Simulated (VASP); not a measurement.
## NiSi2: 7 runs along one coordinate

System: NiSi2 (3 atoms in the cell).
Method: Kohn-Sham DFT of a periodic cell, PBE, VASP PAW PBE potentials, recommended, spin-polarised (VASP 6.6.1).

The 7 runs differ only in the geometry, by an even scaling of the cell at fixed fractional positions. The structure derives from an entry of the Crystallography Open Database.

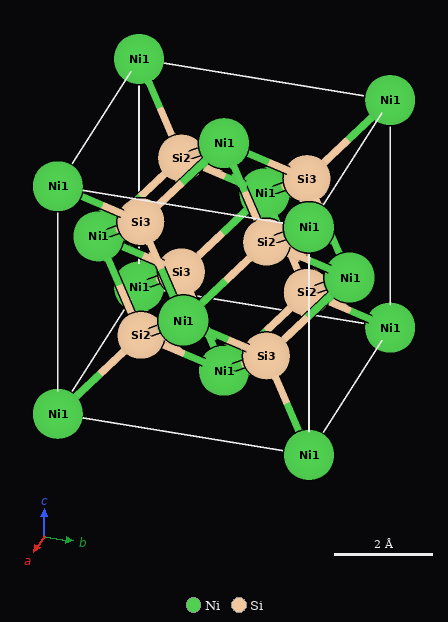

Figure 1. The structure of run 4 (ball-and-stick view of the cell 4 times as large as that of the calculation, set on its symmetry axes, seen at an oblique angle; atoms are numbered from 1 in the order of the input).

## INCAR of run 4
```
SYSTEM = Si2Ni
ALGO = Normal
EDIFF = 1E-7
ENCUT = 520
GGA = PE
ISIF = 2
ISMEAR = -1
ISPIN = 2
LASPH = .True.
LCHARG = .False.
LMAXMIX = 4
LORBIT = 11
LREAL = .False.
LWAVE = .False.
MAGMOM = 1 0 0
NBANDS = 20
NELM = 100
PREC = Accurate
SIGMA = 0.05
```

## KPOINTS of run 4
```
k-points
0
Gamma
  9 9 9
  0 0 0
```

## POSCAR of run 4
```
Si2Ni
1.0
    0.0000000000      2.7030000000      2.7030000000
    2.7030000000      0.0000000000      2.7030000000
    2.7030000000      2.7030000000      0.0000000000
Ni Si
1 2
Direct
    0.0000000000      0.0000000000      0.0000000000
    0.7500000000      0.7500000000      0.7500000000
    0.2500000000      0.2500000000      0.2500000000
```

Command:
```bash
cat potpaw_PBE.64/Ni/POTCAR potpaw_PBE.64/Si/POTCAR > POTCAR
mpirun -np 1 vasp_std > vasp.out
```

Run 2 has the same physical settings and fractional positions; its lattice vectors (Å) are:
```
   0.000000    2.666468    2.666468
   2.666468    0.000000    2.666468
   2.666468    2.666468    0.000000
```

## Results, with one run withheld

| run | volume per atom (Å³) | free energy per atom, from the lowest run given (meV) | pressure (GPa) |
| --- | --- | --- | --- |
| 1 | 12.376 | 48.20 | 14.68 |
| 2 | 12.639 | ? | ? |
| 3 | 12.902 | 12.65 | 7.08 |
| 4 | 13.166 | 3.72 | 3.76 |
| 5 | 13.429 | 0.00 | 0.73 |
| 6 | 13.692 | 1.03 | −2.03 |
| 7 | 13.956 | 6.37 | −4.56 |

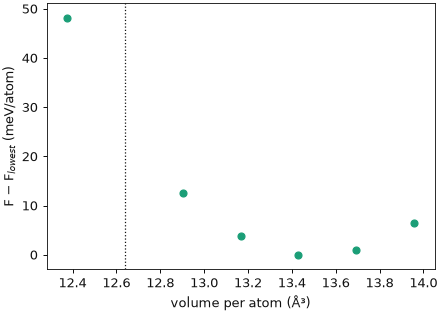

Figure 2. Free energy per atom of the runs given; the dotted line marks run 2.

What should run 2 give?

A cubic polynomial in V^(−2/3) (the Birch–Murnaghan form), fitted to the 6 runs given, misses them by at most 0.01 meV per atom. With x = V^(−2/3) − 0.17871 Å⁻², it reads F = 2.2283 + 2045.9 x + 4.3694e+05 x² − 1.9663e+05 x³ (meV per atom). At run 2 it gives 27.28 meV per atom, and the run itself gives 27.30. The slope of the fit gives a pressure −dF/dV of 10.77 GPa there, and the run prints 10.72 GPa. The fit has its minimum at 13.501 Å³ per atom, where V d²F/dV² gives 144 GPa: the bulk modulus at this level, since symmetry fixes the shape and the positions.

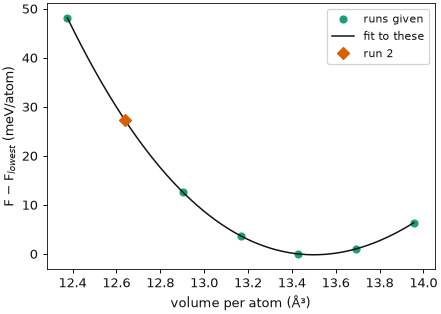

Figure 3. The fit and the withheld run.

## OSZICAR and lines of OUTCAR (run 2)
```
N       E                     dE             d eps       ncg     rms          rms(c)
DAV:   1     0.744061115764E+02    0.74406E+02   -0.71847E+03  2856   0.906E+02
DAV:   2    -0.141886329422E+02   -0.88595E+02   -0.78976E+02  2960   0.202E+02
DAV:   3    -0.191829642574E+02   -0.49943E+01   -0.48705E+01  3368   0.494E+01
DAV:   4    -0.192599261720E+02   -0.76962E-01   -0.76808E-01  3232   0.554E+00
DAV:   5    -0.192615211169E+02   -0.15949E-02   -0.15948E-02  3348   0.868E-01    0.175E+01
DAV:   6    -0.236701030938E+02   -0.44086E+01   -0.28846E+01  3140   0.118E+02    0.237E+01
DAV:   7    -0.174034937538E+02    0.62666E+01   -0.90459E+00  3532   0.732E+01    0.342E+00
DAV:   8    -0.173426427766E+02    0.60851E-01   -0.98261E-01  3788   0.144E+01    0.276E+00
DAV:   9    -0.172963140209E+02    0.46329E-01   -0.20496E-01  3352   0.790E+00    0.682E-01
DAV:  10    -0.172933245272E+02    0.29895E-02   -0.99073E-03  3820   0.179E+00    0.281E-01
DAV:  11    -0.172934837780E+02   -0.15925E-03   -0.12635E-03  3860   0.363E-01    0.120E-01
DAV:  12    -0.172935099141E+02   -0.26136E-04   -0.10267E-04  3660   0.148E-01    0.432E-02
DAV:  13    -0.172935124045E+02   -0.24903E-05   -0.11103E-05  3252   0.386E-02    0.164E-02
DAV:  14    -0.172935132366E+02   -0.83217E-06   -0.38601E-06  3200   0.314E-02    0.657E-03
DAV:  15    -0.172935133062E+02   -0.69560E-07   -0.10822E-06  3292   0.879E-03    0.280E-03
DAV:  16    -0.172935132611E+02    0.45100E-07   -0.92023E-08  2628   0.491E-03
   1 F= -.17293513E+02 E0= -.17288873E+02  d E =-.928076E-02  mag=     0.0000
[... from OUTCAR:]
  free energy    TOTEN  =       -17.29351326 eV
  energy without entropy =      -17.28423250  energy(sigma->0) =      -17.28887288
 E-fermi :  11.1084     XC(G=0): -11.7752     alpha+bet :-17.3747
  free  energy   TOTEN  =       -17.2935132611 eV
  energy  without entropy=      -17.2842325004  energy(sigma->0) =      -17.28887288
```

Wall time of the runs with 3 atoms in the input: PBE equation of state (6 runs), 35 to 51 s each; PBE single point, 40 s. They ran on one MPI rank of Intel Xeon 6975P-C (Granite Rapids). This isn't a like-for-like benchmark. The hosts were shared, so the times are rough.
